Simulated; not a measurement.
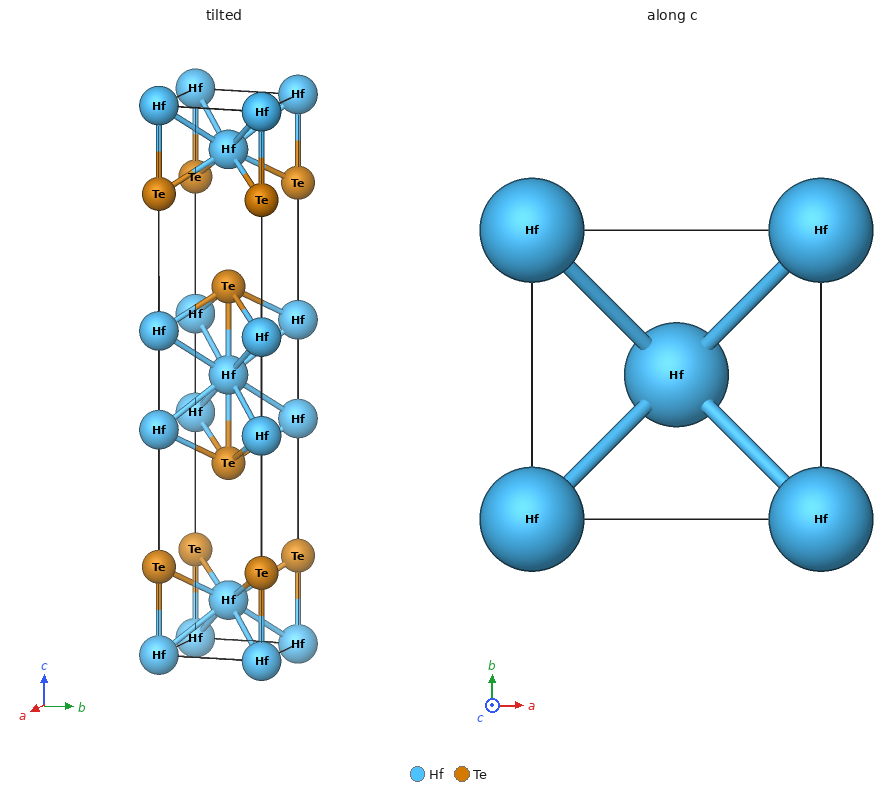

We look at a ball-and-stick model of the crystal slightly off an axis and along the c axis. Atoms at the boundary of the conventional unit cell (the box) are drawn once for each face, edge or corner they touch. Cell: a = 3.71 Å, b = 3.71 Å, c = 18.99 Å, α = 90.00°, β = 90.00°, γ = 90.00°.

The cell started as a structure listed in the Materials Project. Earlier steps of the study may have refined or changed the cell and positions. It was run through an electronic-structure code as a DFT input.

Question: Explain the picture.

Answer: The formula is Hf3Te2. The symmetry is that of I4/mmm (No. 139), on a body-centred tetragonal lattice. Cell content: 6 Hf, 4 Te, that is 2 formula units. Te bonds to five Hf at about 2.9 to 3.0 Å. Hf takes two kinds of site: 4e with four Te and four Hf in a distorted cubic arrangement (about 2.9 Å to Te, 3.1 Å to Hf); 2a with eight Hf and two Te (about 3.1 Å to Hf, 3.0 Å to Te). Not all metal-metal contacts are counted. The bonds build Hf3Te2 layers parallel to (001).

The numbers come from DFT PBE, scalar-relativistic, plane waves, PAW, using 420 eV cutoff, k-points about 0.17 Å⁻¹ apart, Gaussian smearing of 0.1 eV, no spin polarisation.

Question: Classify it as metallic or gapped, with the value.

Answer: A metal: bands cross the Fermi level.

Question: What does a Bader analysis give?

Answer: Hf +0.54 to +0.74 e; Te -1.01 e.

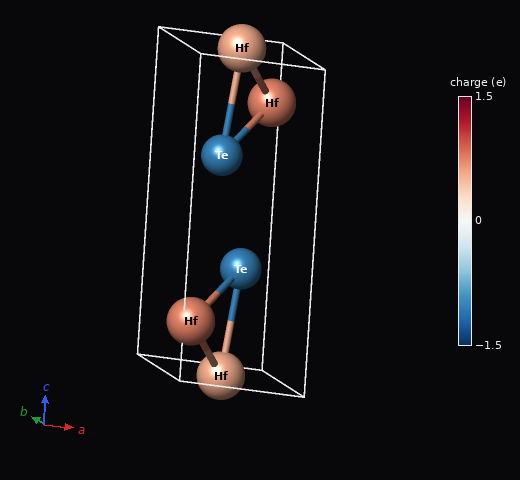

The atoms coloured by those charges. The run's cell of 5 atoms is drawn in a reduced setting, so axes and origin can differ from the first picture.

Question: Does the calculation find this structure at rest?

Answer: Yes. All forces vanish to within 0.01 eV/Å. The pressure is 0.0 GPa, close to zero.

Timing: the PBE single point behind this (5 atoms in its input) took 3.8 min of wall time on one thread of Intel Xeon 6975P-C (Granite Rapids), with a peak memory of 2.3 GiB. The command was `dft run input.yaml --threads 1 --pin off --max-ram 2560MiB --backend cpu --events-out ev --progress --plain --runs-dir out`. The host was shared, so the time is rough. The program was a development build.
